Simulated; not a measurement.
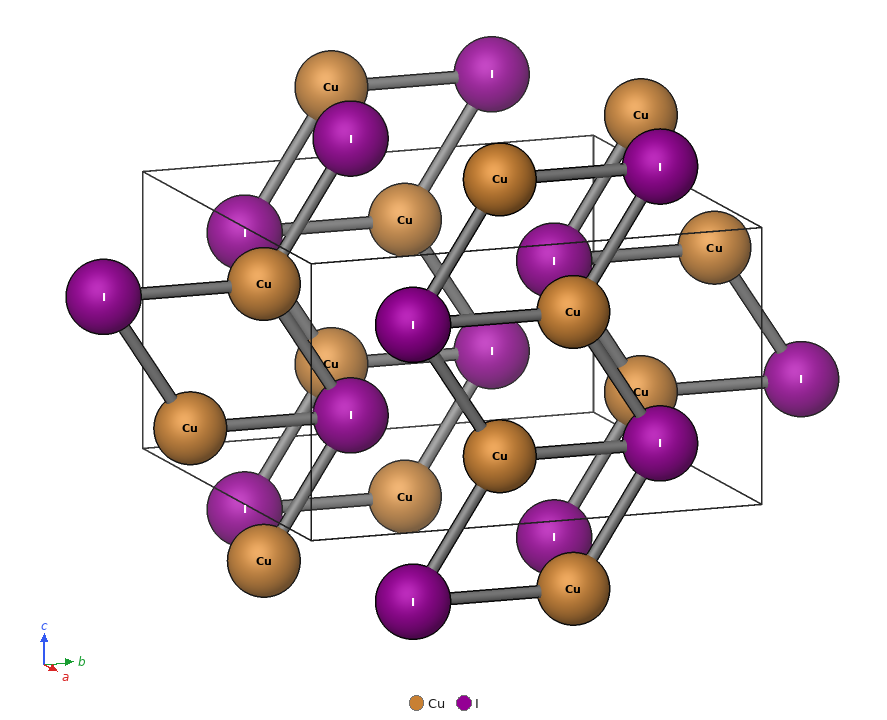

Shown here is a ball-and-stick view of the crystal, taken slightly off an axis. The wireframe shows the conventional unit cell. Outside the box, the atoms bonded to those within are drawn.

CuI, space group Cmcm (No. 63), a = 7.142 Å, b = 7.324 Å, c = 4.298 Å, α = 90.00°, β = 90.00°, γ = 90.00°. The model was built from a structure listed in the Materials Project. The cell was then strained or its atoms displaced on purpose. The program was used for an electronic-structure calculation on it.

This one geometry was computed with an electronic-structure code (DFT, plane waves, PAW) at three levels of theory: HSE06, PBE and r2SCAN.

> How does the band gap change with the level of theory?

PBE: a gap of 0.95 eV, direct; r2SCAN: a gap of 1.34 eV, direct; HSE06: a gap of 2.21 eV, direct.

> Collect the results in a table.

| level | cutoff (eV) | k-mesh of the run's cell | gap (eV) | pressure (GPa) |
| --- | --- | --- | --- | --- |
| HSE06 | 420 | 4×4×4 | 2.21 | 1.9 |
| PBE | 420 | 6×6×6 | 0.95 | 1.9 |
| r2SCAN | 500 | 6×6×6 | 1.34 | 0.7 |

Gaps are taken on the k-mesh, the band path or extra points of each run.

Wall-clock times with 4 atoms in the input: PBE single point, 8.8 s; r2SCAN single point, 19 s; HSE06 single point, 3 min. They ran on 4 threads of Arm Neoverse N1. The times give a sense of scale, and aren't a controlled comparison. The hosts were shared, and the program was a development build.
